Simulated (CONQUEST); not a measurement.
## A series of single points on BeS

System: BeS (4 atoms in the cell).
Method: Kohn-Sham DFT of a periodic cell, PBE, PseudoDojo NC PBE, no spin polarisation (CONQUEST 1.3).

The 7 runs differ only in the geometry, by an even scaling of the cell at fixed fractional positions. The structure derives from an entry of the Crystallography Open Database.

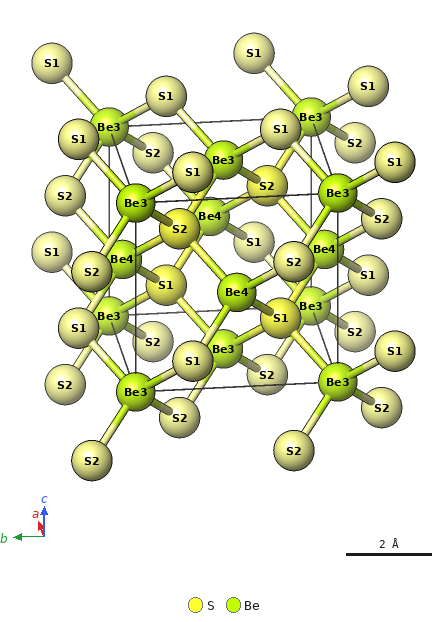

Figure 1. The structure of run 4 (ball-and-stick view of the cell 2 times as large as that of the calculation, set on its symmetry axes, seen at an oblique angle; neighbours outside the cell are drawn fainter; atoms are numbered from 1 in the order of the input).

### Input of run 4
```
IO.Title BeS
IO.Coordinates coords.dat
IO.FractionalAtomicCoords T
IO.Iprint 2
IO.Iprint_init 1
General.NumberOfSpecies 2
General.PseudopotentialType hamann
AtomMove.TypeOfRun static
AtomMove.FullStress T
Grid.PointsAlongX 32
Grid.PointsAlongY 32
Grid.PointsAlongZ 48
DM.SolutionMethod diagon
Diag.MPMesh T
Diag.GammaCentred T
Diag.MPMeshX 8
Diag.MPMeshY 8
Diag.MPMeshZ 6
Diag.kT 0.00183747
minE.SCTolerance 1e-6
SC.MaxIters 100
IO.AtomChargeOutput T
%block ChemicalSpeciesLabel
1 32.070 S
2 9.010 Be
%endblock
```

Command:
```bash
Conquest
```

Lattice vectors (Å) and fractional positions of run 4:
```
   3.429468    0.000000    0.000000
   0.000000    3.429468    0.000000
   0.000000    0.000000    4.850000
S   0.000000  0.500000  0.250000
S   0.500000  0.000000  0.750000
Be  0.000000  0.000000  0.000000
Be  0.500000  0.500000  0.500000
```

Run 5 has the same physical settings and fractional positions; its lattice vectors (Å) are:
```
   3.452180    0.000000    0.000000
   0.000000    3.452180    0.000000
   0.000000    0.000000    4.882120
```

### Results, with one run withheld

```csv
run,volume per atom (Å³),"free energy per atom, from the lowest run given (meV)",pressure (GPa),gap on the mesh (eV)
1,13.405,37.87,9.96,2.97
2,13.690,22.51,7.50,3.03
3,13.975,11.21,5.20,3.09
4,14.261,4.14,2.87,3.14
5,14.546,?,?,?
6,14.831,0.00,−0.26,3.23
7,15.116,1.83,−1.82,3.27
```

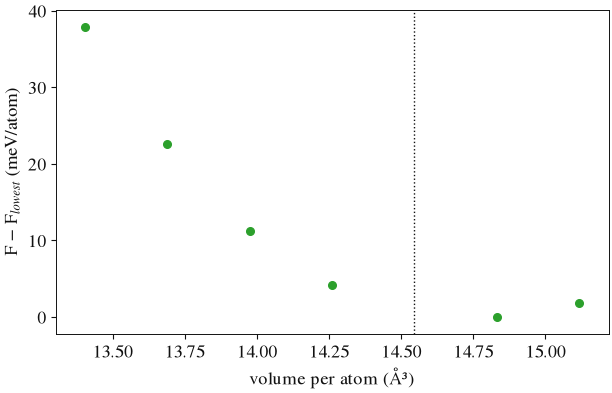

Figure 2. Free energy per atom of the runs given; the dotted line marks run 5.

Fit the runs given and predict run 5.

A cubic polynomial in V^(−2/3) (the Birch–Murnaghan form), fitted to the 6 runs given, misses them by at most 0.15 meV per atom. With x = V^(−2/3) − 0.17060 Å⁻², it reads F = 5.581 + 2687.7 x + 3.2091e+05 x² + 1.9168e+06 x³ (meV per atom). At run 5 it gives 0.55 meV per atom, and the run itself gives 0.79. The slope of the fit gives a pressure −dF/dV of 1.17 GPa there, and the run prints 1.09 GPa. The two needn't agree exactly: the fit is approximate, and the printed stress carries an error of its own. The fit has its minimum at 14.753 Å³ per atom, where V d²F/dV² gives 78.9 GPa: the bulk modulus at this level, since symmetry fixes the shape and the positions. The gap on the mesh goes, without turning, from 2.97 eV in run 1 to 3.27 eV in run 7; run 5 has 3.19 eV. These are gaps of this functional on this mesh, which can miss the band edges; they aren't the measured gap.

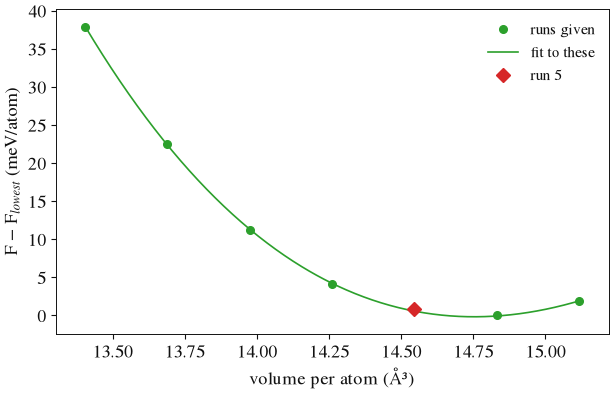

Figure 3. The fit and the withheld run.

### Some lines of the output (run 5)
```
[...]
      Using Fermi-Dirac smearing
          DFT Total Energy                 :       -50.093403754282278 Ha
          DFT Total Energy                 :       -50.095603631377386 Ha
          DFT Total Energy                 :       -50.095703132451689 Ha
          DFT Total Energy                 :       -50.095703724374715 Ha
          DFT Total Energy                 :       -50.095703979162792 Ha
          DFT Total Energy                 :       -50.095703979411105 Ha
      |* DFT total energy        =       -50.095703979411105 Ha
    force: Average pressure:      1.08578670 GPa
```

Notes: With a small basis of atomic orbitals these values can differ much from converged plane-wave results.

Run times: 7 timed runs behind this (PBE equation of state) took 54 to 61 s of wall time each (median 55 s), on one thread of Intel Xeon Platinum 8259CL (Skylake/Cascade Lake). The hosts were shared, so the times are rough.
